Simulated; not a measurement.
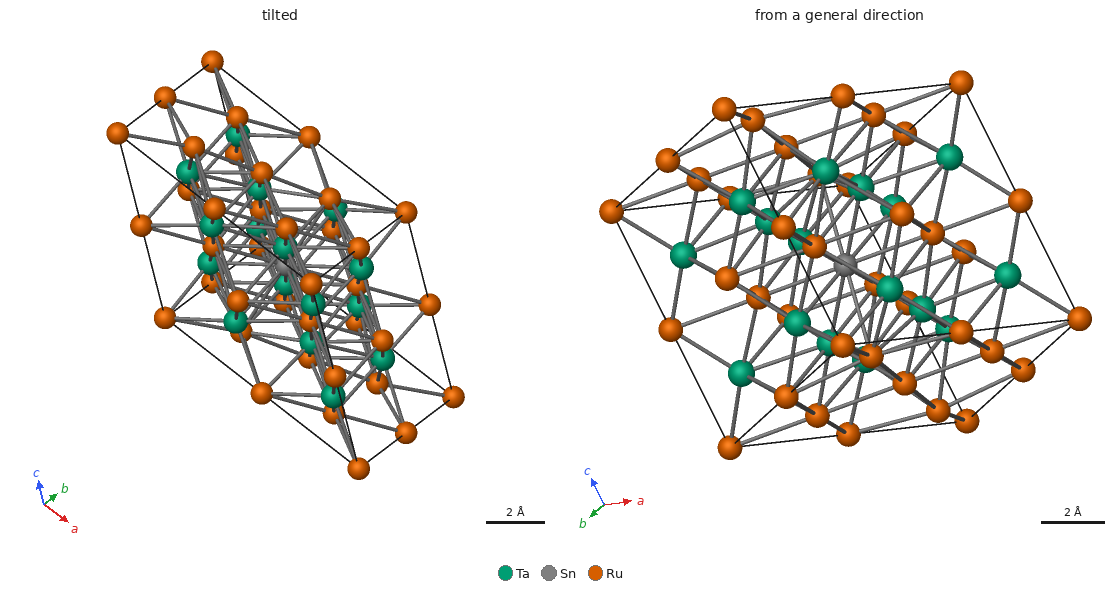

The crystal in a ball-and-stick representation, seen slightly off an axis and from a general direction. Atoms at the boundary of the supercell (the box) are drawn once for each face, edge or corner they touch. The host is TaRu, in a cell of 32 sites, and the cell is neutral.

**Spot the defect.**

Tin on a ruthenium site (a substitutional impurity). It is bonded to eight Ta and six Ru (about 2.9 Å to Ta, 3.0 to 3.1 Å to Ru). Some metal-metal contacts may not be counted.

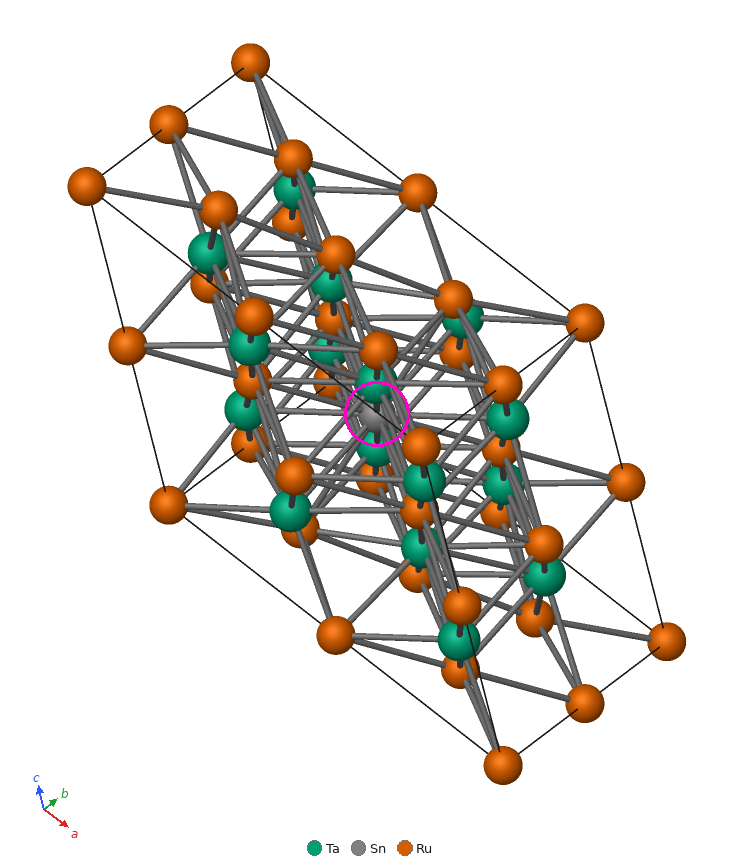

The same cell with a ring at the defect's site.

The atoms were relaxed in the host's cell with the program, DFT PBE, scalar-relativistic, plane waves, PAW.

Run time: the PBE relaxation behind this (32 atoms in its input) took 12 min (wall time) on 4 threads of Arm Neoverse N1, with a peak memory of 3.5 GiB. The machine was shared, and the program was a development build.
